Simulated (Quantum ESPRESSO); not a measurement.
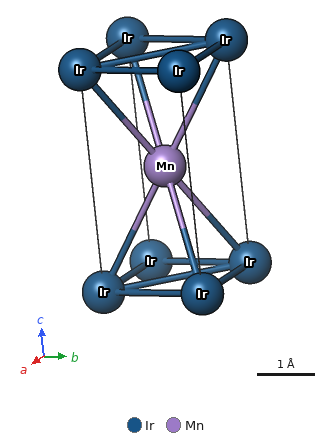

Figure 1. The structure as given in the input (ball-and-stick view of the reduced cell, seen slightly off an axis). An atom can appear more than once, as a periodic image.

## Geometry relaxation, with input and output: MnIr (part 1 of 2)

MnIr (2 atoms in the cell), computed with Kohn-Sham DFT of a periodic cell, PBEsol, GBRV 1.5 PBEsol, spin-polarised (Quantum ESPRESSO 7.5).

The structure derives from a Materials Project entry.

Input file
```
&CONTROL
  calculation = 'relax'
  prefix = 'pwscf'
  outdir = './tmp'
  pseudo_dir = './pseudo'
  tprnfor = .true.
  tstress = .true.
  disk_io = 'low'
  nstep = 40
  forc_conv_thr = 0.0004
  etot_conv_thr = 1d-05
/
&SYSTEM
  ibrav = 0
  nat = 2
  ntyp = 2
  ecutwfc = 45
  ecutrho = 360
  nbnd = 25
  occupations = 'smearing'
  smearing = 'fd'
  degauss = 0.00367493
  nspin = 2
  starting_magnetization(1) = 0.04
  starting_magnetization(2) = 0.2667
/
&ELECTRONS
  conv_thr = 4d-10
  electron_maxstep = 120
  mixing_beta = 0.3
/
&IONS
  ion_dynamics = 'bfgs'
/
ATOMIC_SPECIES
Ir   192.2170 ir_pbesol_v1.2.uspp.F.UPF
Mn    54.9380 mn_pbesol_v1.5.uspp.F.UPF
CELL_PARAMETERS bohr
   2.4886732083    1.4201486466    8.0121768892
  -2.5175768063    1.4702111468    8.0121768892
   0.0289035979   -2.8903597936    8.0121768892
ATOMIC_POSITIONS bohr
Ir     0.0000000000    0.0000000000    0.0000000000
Mn    -0.0000000001   -0.0000000001   12.0182653338
K_POINTS automatic
5 5 5 0 0 0
```

Run on 2 threads of Arm Neoverse V2, 24 GiB of memory available, shared host.

Launched with:
```bash
OMP_NUM_THREADS=1 mpirun -n 2 pw.x -nk 2 -in pw.in > pw.out
```

What the program printed
```
This program is part of the open-source Quantum ESPRESSO suite
     for quantum simulation of materials; please cite
         "P. Giannozzi et al., J. Phys.:Condens. Matter 21 395502 (2009);
         "P. Giannozzi et al., J. Phys.:Condens. Matter 29 465901 (2017);
         "P. Giannozzi et al., J. Chem. Phys. 152 154105 (2020);
          URL
     in publications or presentations arising from this work. More details at

     Message from routine setup:
     using ibrav=0 with symmetry is DISCOURAGED, use correct ibrav instead

     K-points division:     npool     =       2
     Subspace diagonalization in iterative solution of the eigenvalue problem:
     a serial algorithm will be used

     G-vector sticks info
     --------------------
     sticks:   dense  smooth     PW     G-vecs:    dense   smooth      PW
     Sum        1171     585    199                20047     7101    1455

     Using Slab Decomposition

     bravais-lattice index     =            0
     lattice parameter (alat)  =       8.5091  a.u.
     unit-cell volume          =     173.8853 (a.u.)^3
     number of atoms/cell      =            2
     number of atomic types    =            2
     number of electrons       =        30.00
     number of Kohn-Sham states=           25
     kinetic-energy cutoff     =      45.0000  Ry
     charge density cutoff     =     360.0000  Ry
     scf convergence threshold =      4.0E-10
     mixing beta               =       0.3000
     number of iterations used =            8  plain     mixing
     energy convergence thresh.=      1.0E-05
     force convergence thresh. =      4.0E-04
     Exchange-correlation= SLA  PW   PSX  PSC
                           (   1   4  10   8   0   0   0)
     nstep                     =           40

     celldm(1)=   8.509130  celldm(2)=   0.000000  celldm(3)=   0.000000
     celldm(4)=   0.000000  celldm(5)=   0.000000  celldm(6)=   0.000000

     crystal axes: (cart. coord. in units of alat)
               a(1) = (   0.292471   0.166897   0.941598 )
               a(2) = (  -0.295868   0.172780   0.941598 )
               a(3) = (   0.003397  -0.339677   0.941598 )

     reciprocal axes: (cart. coord. in units 2 pi/alat)
               b(1) = (  1.709686  0.998420  0.354008 )
               b(2) = ( -1.690057  0.964422  0.354008 )
               b(3) = ( -0.019628 -1.962842  0.354008 )

     PseudoPot. # 1 for Ir read from file:
     ir_pbesol_v1.2.uspp.F.UPF
     Pseudo is Ultrasoft + core correction, Zval = 15.0
     Generated by new atomic code, or converted to UPF format
     Using radial grid of  983 points,  7 beta functions with:
                l(1) =   0
                l(2) =   0
                l(3) =   1
                l(4) =   1
                l(5) =   1
                l(6) =   2
                l(7) =   2
     Q(r) pseudized with  8 coefficients,  rinner =    1.400   1.400   1.400
                                                       1.400   1.400

     PseudoPot. # 2 for Mn read from file:
     mn_pbesol_v1.5.uspp.F.UPF
     Pseudo is Ultrasoft + core correction, Zval = 15.0
     Generated by new atomic code, or converted to UPF format
     Using radial grid of  859 points,  6 beta functions with:
                l(1) =   0
                l(2) =   0
                l(3) =   1
                l(4) =   1
                l(5) =   2
                l(6) =   2
     Q(r) pseudized with  8 coefficients,  rinner =    0.950   0.950   0.950
                                                       0.950   0.950

     atomic species   valence    mass     pseudopotential
     Ir               15.00   192.21700     Ir( 1.00)
     Mn               15.00    54.93800     Mn( 1.00)

     Starting magnetic structure
     atomic species   magnetization
     Ir              0.040
     Mn              0.267

      2 Sym. Ops., with inversion, found

   Cartesian axes

     site n.     atom                  positions (alat units)
         1        Ir     tau(   1) = (   0.0000000   0.0000000   0.0000000  )
         2        Mn     tau(   2) = (  -0.0000000  -0.0000000   1.4123965  )

     number of k points=    63  Fermi-Dirac smearing, width (Ry)=  0.0037
                       cart. coord. in units 2pi/alat
        k(    1) = (   0.0000000   0.0000000   0.0000000), wk =   0.0080000
        k(    2) = (  -0.0039257  -0.3925685   0.0708016), wk =   0.0160000
        k(    3) = (  -0.0078514  -0.7851370   0.1416033), wk =   0.0160000
        k(    4) = (  -0.3380114   0.1928845   0.0708016), wk =   0.0160000
        k(    5) = (  -0.3419371  -0.1996840   0.1416033), wk =   0.0160000
        k(    6) = (  -0.3458628  -0.5922525   0.2124049), wk =   0.0160000
        k(    7) = (  -0.3301601   0.9780215  -0.0708016), wk =   0.0160000
        k(    8) = (  -0.3340857   0.5854530   0.0000000), wk =   0.0160000
        k(    9) = (  -0.6760229   0.3857690   0.1416033), wk =   0.0160000
        k(   10) = (  -0.6799485  -0.0067995   0.2124049), wk =   0.0160000
        k(   11) = (  -0.6838742  -0.3993680   0.2832066), wk =   0.0160000
        k(   12) = (  -0.6681715   1.1709059   0.0000000), wk =   0.0160000
        k(   13) = (  -0.6720972   0.7783375   0.0708016), wk =   0.0160000
        k(   14) = (   0.3419371   0.1996840   0.0708016), wk =   0.0160000
        k(   15) = (   0.3380114  -0.1928845   0.1416033), wk =   0.0160000
        k(   16) = (   0.3340857  -0.5854530   0.2124049), wk =   0.0160000
        k(   17) = (   0.3497885   0.9848209  -0.0708016), wk =   0.0160000
        k(   18) = (   0.3458628   0.5922525   0.0000000), wk =   0.0160000
        k(   19) = (   0.0039257   0.3925685   0.1416033), wk =   0.0160000
        k(   20) = (   0.0000000   0.0000000   0.2124049), wk =   0.0160000
        k(   21) = (  -0.0039257  -0.3925685   0.2832066), wk =   0.0160000
        k(   22) = (   0.0117771   1.1777054   0.0000000), wk =   0.0160000
        k(   23) = (   0.0078514   0.7851370   0.0708016), wk =   0.0160000
        k(   24) = (  -0.3340857   0.5854530   0.2124049), wk =   0.0160000
        k(   25) = (  -0.3380114   0.1928845   0.2832066), wk =   0.0160000
        k(   26) = (  -0.3419371  -0.1996840   0.3540082), wk =   0.0160000
        k(   27) = (  -0.3262344   1.3705899   0.0708016), wk =   0.0160000
        k(   28) = (  -0.3301601   0.9780215   0.1416033), wk =   0.0160000
        k(   29) = (   1.0179600  -0.1860850  -0.0708016), wk =   0.0160000
        k(   30) = (   1.0140343  -0.5786535  -0.0000000), wk =   0.0160000
        k(   31) = (   1.0101086  -0.9712220   0.0708016), wk =   0.0160000
        k(   32) = (   1.0258114   0.5990519  -0.2124049), wk =   0.0160000
        k(   33) = (   1.0218857   0.2064835  -0.1416033), wk =   0.0160000
        k(   34) = (   0.6799485   0.0067995   0.0000000), wk =   0.0160000
        k(   35) = (   0.6760229  -0.3857690   0.0708016), wk =   0.0160000
        k(   36) = (   0.6720972  -0.7783375   0.1416033), wk =   0.0160000
        k(   37) = (   0.6877999   0.7919364  -0.1416033), wk =   0.0160000
        k(   38) = (   0.6838742   0.3993680  -0.0708016), wk =   0.0160000
        k(   39) = (   0.6838742   0.3993680   0.1416033), wk =   0.0160000
        k(   40) = (   0.6799485   0.0067995   0.2124049), wk =   0.0160000
        k(   41) = (   0.6760229  -0.3857690   0.2832066), wk =   0.0160000
        k(   42) = (   0.6917256   1.1845049   0.0000000), wk =   0.0160000
        k(   43) = (   0.6877999   0.7919364   0.0708016), wk =   0.0160000
        k(   44) = (   0.3458628   0.5922525   0.2124049), wk =   0.0160000
        k(   45) = (   0.3419371   0.1996840   0.2832066), wk =   0.0160000
        k(   46) = (   0.3380114  -0.1928845   0.3540082), wk =   0.0160000
        k(   47) = (   0.3537142   1.3773894   0.0708016), wk =   0.0160000
        k(   48) = (   0.3497885   0.9848209   0.1416033), wk =   0.0160000
        k(   49) = (   0.0078514   0.7851370   0.2832066), wk =   0.0160000
        k(   50) = (   0.0039257   0.3925685   0.3540082), wk =   0.0160000
        k(   51) = (   0.0000000   0.0000000   0.4248099), wk =   0.0160000
        k(   52) = (   0.0157027   1.5702739   0.1416033), wk =   0.0160000
        k(   53) = (   0.0117771   1.1777054   0.2124049), wk =   0.0160000
        k(   54) = (   1.3598971   0.0135990   0.0000000), wk =   0.0160000
        k(   55) = (   1.3559714  -0.3789695   0.0708016), wk =   0.0160000
        k(   56) = (   1.3520457  -0.7715380   0.1416033), wk =   0.0160000
        k(   57) = (   1.3677485   0.7987359  -0.1416033), wk =   0.0160000
        k(   58) = (   1.3638228   0.4061674  -0.0708016), wk =   0.0160000
        k(   59) = (   1.0218857   0.2064835   0.0708016), wk =   0.0160000
        k(   60) = (   1.0179600  -0.1860850   0.1416033), wk =   0.0160000
        k(   61) = (   1.0140343  -0.5786535   0.2124049), wk =   0.0160000
        k(   62) = (   1.0297370   0.9916204  -0.0708016), wk =   0.0160000
        k(   63) = (   1.0258114   0.5990519   0.0000000), wk =   0.0160000

     Dense  grid:    20047 G-vectors     FFT dimensions: (  54,  54,  54)

     Smooth grid:     7101 G-vectors     FFT dimensions: (  40,  40,  40)

     Check: negative core charge=   -0.000012
     Generating pointlists ...
     new r_m :   0.2388 (alat units)  2.0317 (a.u.) for type    1
     new r_m :   0.2388 (alat units)  2.0317 (a.u.) for type    2

     Initial potential from superposition of free atoms

     starting charge      28.9999, renormalised to      30.0000

     negative rho (up, down):  1.920E-01 1.774E-01
     Starting wfcs are   25 randomized atomic wfcs

     Self-consistent Calculation

     iteration #  1     ecut=    45.00 Ry     beta= 0.30
     Davidson diagonalization with overlap
     ethr =  1.00E-02,  avg # of iterations =  5.5

     negative rho (up, down):  1.719E-01 1.620E-01

     total energy              =    -392.46816205 Ry
     estimated scf accuracy    <       2.23410894 Ry

     total magnetization       =     1.88 Bohr mag/cell
     absolute magnetization    =     2.21 Bohr mag/cell

     iteration #  2     ecut=    45.00 Ry     beta= 0.30
     Davidson diagonalization with overlap
     ethr =  7.45E-03,  avg # of iterations =  1.4

     negative rho (up, down):  1.713E-01 1.629E-01

     total energy              =    -392.35034647 Ry
     estimated scf accuracy    <       1.81005596 Ry

     total magnetization       =     2.18 Bohr mag/cell
     absolute magnetization    =     2.30 Bohr mag/cell

     iteration #  3     ecut=    45.00 Ry     beta= 0.30
     Davidson diagonalization with overlap
     ethr =  6.03E-03,  avg # of iterations =  1.0

     negative rho (up, down):  1.637E-01 1.576E-01

     total energy              =    -392.54025284 Ry
     estimated scf accuracy    <       3.14175823 Ry

     total magnetization       =     1.88 Bohr mag/cell
     absolute magnetization    =     2.14 Bohr mag/cell

     iteration #  4     ecut=    45.00 Ry     beta= 0.30
     Davidson diagonalization with overlap
     ethr =  6.03E-03,  avg # of iterations =  1.1

     negative rho (up, down):  1.600E-01 1.552E-01

     total energy              =    -392.73154324 Ry
     estimated scf accuracy    <       0.02696230 Ry

     total magnetization       =     2.46 Bohr mag/cell
     absolute magnetization    =     2.59 Bohr mag/cell

     iteration #  5     ecut=    45.00 Ry     beta= 0.30
     Davidson diagonalization with overlap
     ethr =  8.99E-05,  avg # of iterations =  5.6
```

The PBEsol relaxation behind this (2 atoms in its input) took 83 s of wall time on 2 MPI ranks of Arm Neoverse V2. The machine was shared, so the time is rough.
